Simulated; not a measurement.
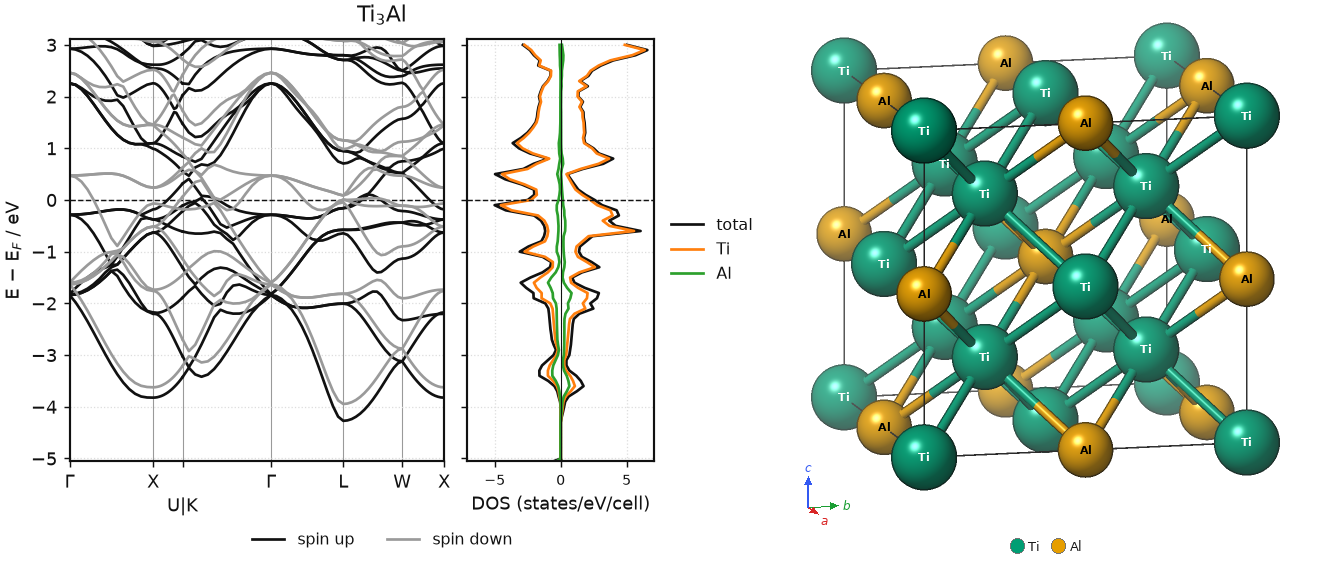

Write a caption that states what the plot shows.

Band structure and density of states of Ti3Al, space group Fm-3m (No. 225), 4 atoms in the cell, beside the structure. DFT PBEsol, scalar-relativistic, plane waves, PAW, spin-polarised, 12×12×12 k mesh, 420 eV cutoff, Gaussian smearing of 0.1 eV. Energies are counted from the Fermi level. The partial curves are projected on Löwdin-orthogonalised atomic shells. Spin-down states are drawn negative.

A metal: bands cross the Fermi level along this path. Bands cross the Fermi level on every line of the path. At X the nearest levels lie 0.07 eV below and 0.24 eV above the Fermi level. The density of states at the Fermi level isn't well fixed here: it changes fast, and within 0.3 eV it runs from 3.4 to 8.4 per eV and cell.

Run time: the run behind this (4 atoms in its input, 2 SCF iterations) needed 2.9 min of wall time on one thread of Intel Xeon at 2.5 GHz (Skylake/Cascade Lake), with a peak memory of 0.6 GiB. The host was shared, and the program was a development build.
